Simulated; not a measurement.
**Te: densities and their changes**

Space group Pmc2_1; the calculation finds a residual pressure of about −3 GPa at this fixed cell. No gap opens at this level; semilocal functionals can close small gaps. The cell comes from a database of computed structures, not from a measurement.

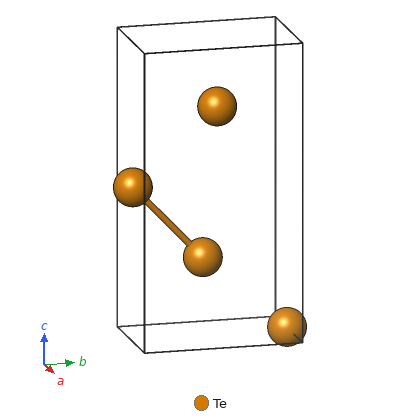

The conventional cell.

```xyz
4
Lattice="3.1308 0.0000 0.0000 0.0000 4.7429 0.0000 0.0000 0.0000 8.9856" Properties=species:S:1:pos:R:3 pbc="T T T"
Te    1.5654    2.5862    6.8363
Te    1.5654    2.1567    2.3435
Te    1.5654    4.6835    0.0826
Te    1.5654    0.0594    4.5754
```

Method: DFT LDA, scalar-relativistic, plane waves, PAW.

Core electrons are frozen (PAW), so the maps are meaningful between the atoms, not at the nuclei.

### 1. Bonding charge

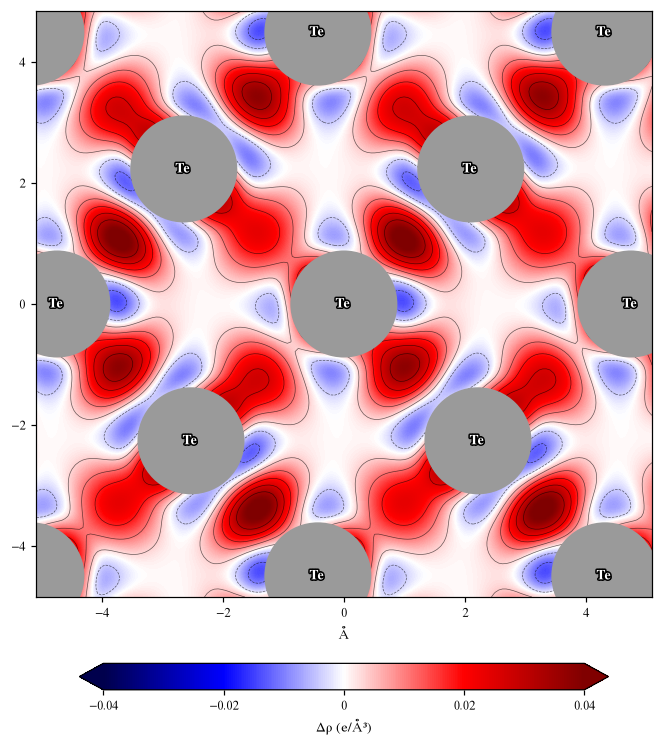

*Deformation density (self-consistent density less superposed neutral spherical atoms): a map on the (100) plane of the conventional cell, with grey discs over the atomic cores. Cores are masked to 0.9 Å (Te).*

Describe the bonding charge.

Answer. Te–Te (3.06 Å): Δρ is +0.04 e/Å³ at the midpoint.
- Over the whole cell, outside the masked cores, the largest gain, 0.04 e/Å³, lies 1.5 Å from a tellurium nucleus, and the largest loss, 0.02 e/Å³, lies 1.1 Å from a tellurium nucleus.
- In all about 0.10 e an atom is rearranged against the free atoms.

### 2. Moving an atom

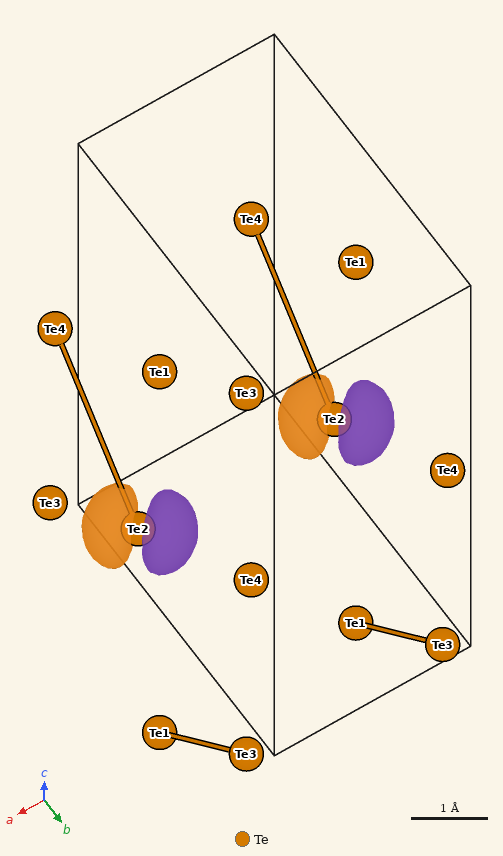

Te: one atom of the 4-atom cell (and its periodic copies) was moved a little. Density after less density before, orange at +0.4 and purple at −0.4 e/Å³, seen along [111]; cell a = 3.13 Å, b = 4.74 Å, c = 8.99 Å, α = 90.00°, β = 90.00°, γ = 90.00°. The lobes lie largely inside the PAW sphere, where the density is a smoothed one.

Which atom moved, and which way?

Answer. Te2 moved towards the orange lobe, to the left in the picture. In the run the shift was 0.05 Å roughly along [1 −1 0] in the axes of the cell drawn.

What restoring force does the calculation give for this move?

Answer. The force on it changes by 0.06 eV/Å along the move, against it: a stiffness of about 1.3 eV/Å² for this sublattice shift.

### 3. Change of volume

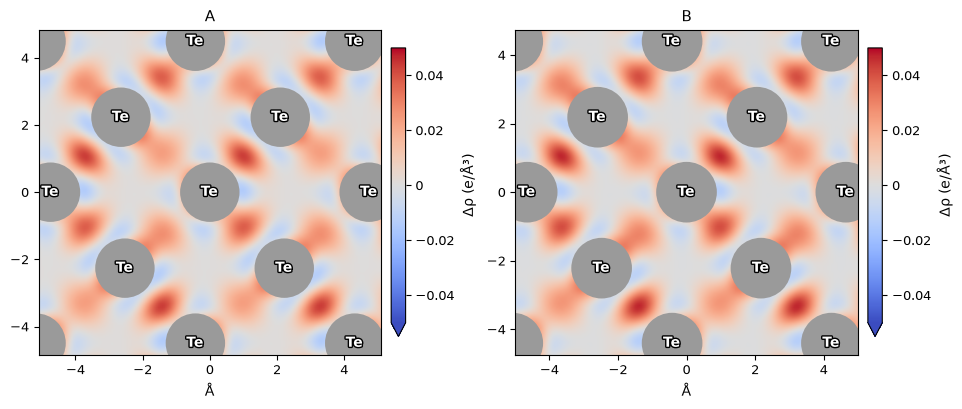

Te: deformation density on the (100) plane of the conventional cell at two volumes, with the same fractional coordinates and one colour scale. Grey discs cover the cores. Panel B has 94 % of the volume of panel A.

How do bonds, bonding charge and pressure respond to this change of volume?

Answer. From A to B, Te–Te goes from 3.06 to 3.00 Å, and Δρ at its midpoint from +0.04 to +0.05 e/Å³.
The pressure is −3.5 GPa in A and −0.4 GPa in B.
The rearranged charge is 0.10 e an atom in A and 0.10 e in B.

### 4. Putting it together

The two pressures give a mean stiffness −ΔP/Δln V of about 50 GPa over this range, with the atoms held at their fractional positions.

Time and hardware: 3 timed runs behind this (inputs of 4 atoms) needed 82 s to 1.9 min of wall time each, on one thread of Arm Neoverse N1. Launch command: `dft run input.yaml --threads 1 --pin off --max-ram 2560MiB --backend cpu --events-out ev --progress --plain --runs-dir out`. The hosts were shared, and the program was a development build.
